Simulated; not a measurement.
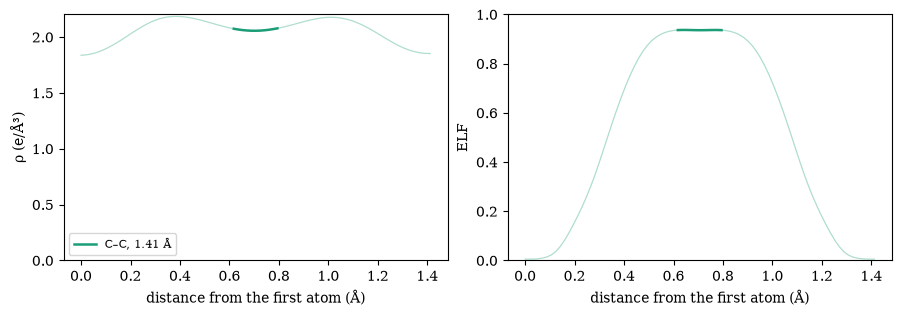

Figure. C. Valence electron density and ELF along straight lines between neighbouring atoms. Thin, pale parts lie inside the atomic spheres.

Space group Fmmm; a cell that goes back to a database of computed crystals (as listed there, or changed since), not necessarily the ambient phase.

Computed with an electronic-structure code, DFT LDA, scalar-relativistic, plane waves, PAW.

Core electrons are frozen (PAW), and the valence fields are smoothed inside the atomic spheres.

### What can be read from the curves?

C–C (1.41 Å): ρ is about 2.1 e/Å³ halfway; the ELF peaks at about 0.95 between the atoms.

Time and hardware: the LDA cell relaxation behind this (4 atoms in its input) took 1.9 min (wall time) on one thread of Arm Neoverse V1, with a peak memory of 0.43 GiB. The host was shared, and the program was a development build.
